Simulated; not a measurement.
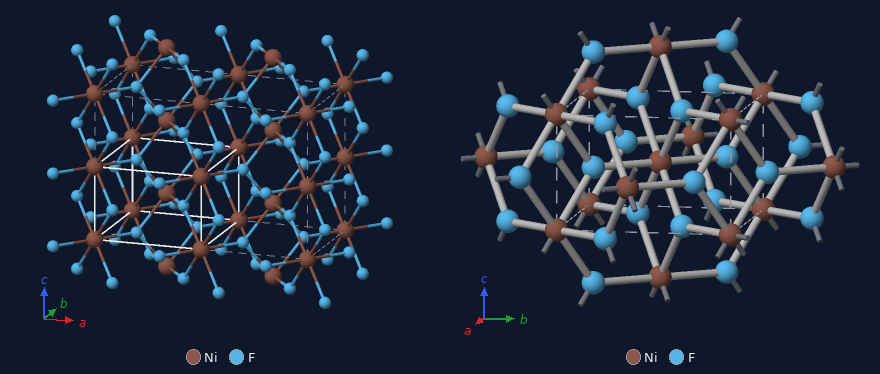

Left: the structure. Right: its underlying net. Nodes are coloured by element. Edges to nodes outside the piece are drawn as stubs.

The compound is NiF₂ (space group Pnnm, No. 58), taken as the end point of a relaxation in a fixed cell with the program, DFT PBE+U, scalar-relativistic, plane waves, PAW.

Bonds are taken as F–Ni below 2.3 Å; no other contact counts. Simplification: prune 0- and 1-connected atoms, fold 2-connected ones into links.

The result is a binodal (3,6)-connected, three-periodic net: F is a 3-connected node; Ni is a 6-connected node, in the ratio 2:1. It is the rtl net, known from rutile. It is a single net, without interpenetration.

```tsv
node	links	point symbol	coordination sequence
F	3	4·6²	3 14 19 62 51 144 99 254 163 400
Ni	6	4²·6¹⁰·8³	6 10 38 34 102 74 198 130 326 202
```

Cost: the PBE+U relaxation behind this (6 atoms in its input) took 3.4 min of wall time on one thread (processor not recorded). The program was a development build.
